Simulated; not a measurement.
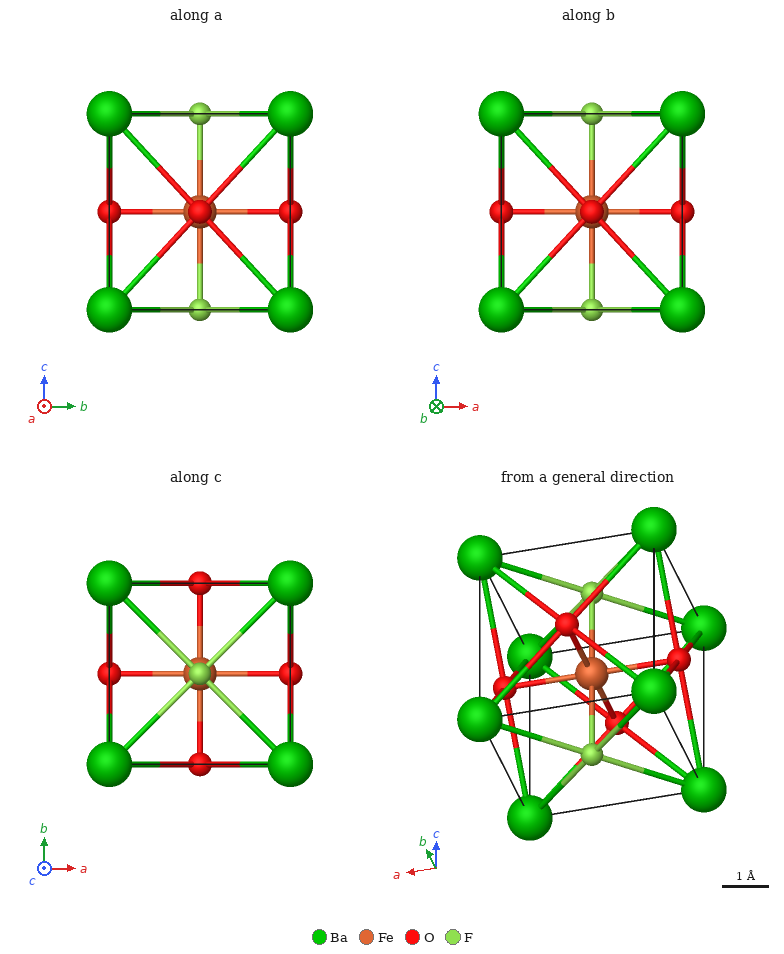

The crystal in a ball-and-stick representation, seen along the a axis, along the b axis, along the c axis and from a general direction. The conventional unit cell is outlined; an atom on or near a face, edge or corner is repeated at each equivalent position.

Cell constants: a = 4.01 Å, b = 4.01 Å, c = 4.34 Å, α = 90.00°, β = 90.00°, γ = 90.00°.

Q: What is the chemical formula?

A: BaFeO2F. The cell holds 1 Ba, 1 Fe, 2 O, 1 F, counting shared atoms by their share.

Q: Name the space group.

A: P4/mmm (No. 123), with Ba on 1a, Fe on 1d, O on 2e and F on 1c.

Q: What is the topology of the bonding, in broad terms?

A: The bonds build a three-dimensional framework.

The structure was taken from a structure listed in the Materials Project. It was relaxed at fixed volume with DFT r2SCAN, scalar-relativistic, plane waves, PAW.

At this level of theory the cell isn't at rest (stretched, at -7 GPa), so its distances can differ from those at equilibrium, the more so the softer the solid.

Cost: a run of the r2SCAN fixed-volume relaxation behind this (5 atoms in its input) took 2.9 min (wall time) on 2 threads of Arm Neoverse V1, with a peak memory of 0.83 GiB. The host was shared, so the time is rough. The program was a development build.
